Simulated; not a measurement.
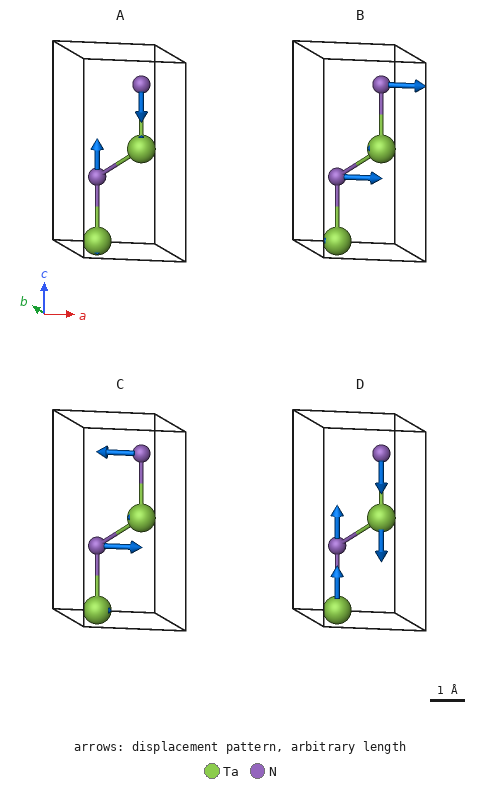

Four optical modes of solid TaN at the zone centre, in no order (one member of each degenerate set). The blue arrows are the displacements of the atoms (eigenvector over the root of the mass), of arbitrary overall length and sign. Style: ball-and-stick. Shown: the cell of the calculation, slightly off an axis.

These are results of DFT r2SCAN, scalar-relativistic, plane waves, PAW, not measurements. (plane-wave cutoff 500 eV; k-point mesh 18 × 18 × 8; occupations fermi dirac; smearing width 0.15 eV; no spin polarisation)

The frequencies depend somewhat on the k-mesh and the smearing.

Q: Rank the modes by frequency, softest first.

A: D (164 cm⁻¹), C (357 cm⁻¹), B (479 cm⁻¹), A (567 cm⁻¹). D, B₁: All motion is along c; atoms of one kind move against one another, with no net shift of any sublattice; the kinetic energy is shared as Ta 93 %, N 7 %. C, E₂: All motion is along a; atoms of one kind move against one another, with no net shift of any sublattice; the kinetic energy is shared as N 92 %, Ta 8 %. B, E₁: The N sublattice moves against the Ta sublattice, along a; the kinetic energy is shared as N 93 %, Ta 7 %. A, B₁: All motion is along c; atoms of one kind move against one another, with no net shift of any sublattice; it stretches short N–Ta bonds (1.97 Å); the kinetic energy is shared as N 93 %, Ta 7 %. The crystal is metallic in this run.

Timing: the r2SCAN phonon run behind this took 9.8 min of wall time on one thread of AMD EPYC 9R45 (Zen 5), with a peak memory of 3 GiB. Command: `dft run input.yaml --threads 1 --pin off --max-ram 3072MiB --backend cpu --events-out ev --progress --plain --runs-dir out`. The host was shared, and the program was a development build.
